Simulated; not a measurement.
System: BaZrO₃, space group Pm-3m (No. 221).

Structure:
```yaml
crystal:
  lattice:
    - [4.18150, 0.00000, 0.00000]
    - [0.00000, 4.18150, 0.00000]
    - [0.00000, 0.00000, 4.18150]
  atoms:
    - { symbol: Ba, position: [0.50000, 0.50000, 0.50000] }
    - { symbol: Zr, position: [0.00000, 0.00000, 0.00000] }
    - { symbol: O, position: [0.50000, 0.00000, 0.00000] }
    - { symbol: O, position: [0.00000, 0.50000, 0.00000] }
    - { symbol: O, position: [0.00000, 0.00000, 0.50000] }
```

Computed with an electronic-structure code: all atoms of one element of a crystal moved along a line, all else fixed, by plane-wave density functional theory with PAW datasets, free energies less that of the undisturbed cell, pressure positive in compression; scalar-relativistic. Level: r2SCAN, no spin polarisation.

- wave cutoff: 500 eV
- k mesh: 6×6×6
- occupations: Gaussian
- smearing width: 0.05 eV
- k shift: (0, 0, 0) (mesh steps)
- start: as given
- moved element: Ba
- direction: (0.7071, −0.7071, 0) (Cartesian unit vector)

The points at displacement −0.15, −0.05, 0.1 and 0.2 follow from computed ones by symmetry.

Predict the energy change, force along the direction (sum over moved atoms) and pressure against displacement. The displacement takes the values −0.200, −0.150, −0.100, −0.050, 0.000, 0.025, 0.050, 0.075, 0.100, 0.125, 0.150, 0.175, 0.200 Å.

The energy rises on both sides of the starting structure, which is therefore the lowest of these points. The energy change is 0.0839 eV/cell at displacement −0.200 Å and 0.0839 eV/cell at 0.200 Å; the lowest computed point is at displacement 0.000 Å (0.0000 eV/cell). The force along the direction (sum over moved atoms) falls from 0.87 eV/Å at displacement −0.200 Å to −0.87 eV/Å at 0.200 Å, and changes sign near 0.000 Å. The pressure goes from 3.635 GPa at displacement −0.200 Å to 3.635 GPa at 0.200 Å, not monotonically, with a low of 2.853 GPa at 0.000 Å. The harmonic force constant k (E = k x²/2 near the start) is 4.03 eV/Å².

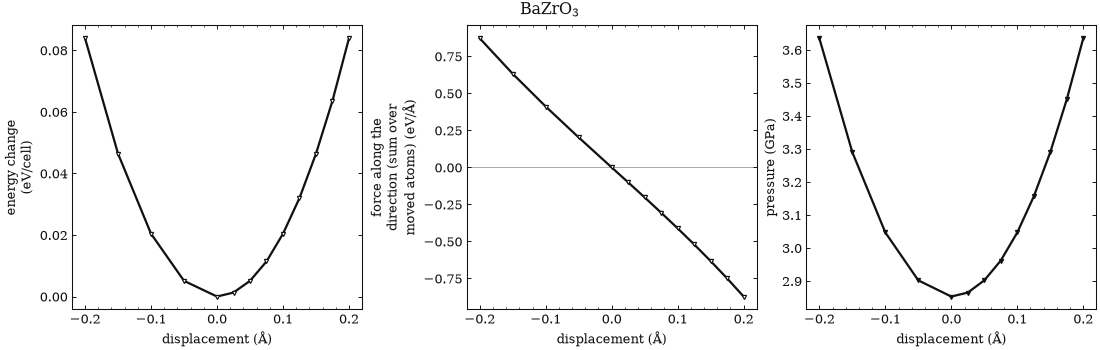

Note: reference crystal is not relaxed.

Timing: 9 of the runs behind this (r2SCAN single point; inputs of 5 atoms) needed 6.9 to 22 s of wall time each (median 20 s), on one thread of Arm Neoverse V2. Launch command: `dft run input.yaml --threads 1 --pin off --max-ram 2560MiB --backend cpu --events-out ev --progress --plain --runs-dir out`. The hosts were shared, and the program was a development build.
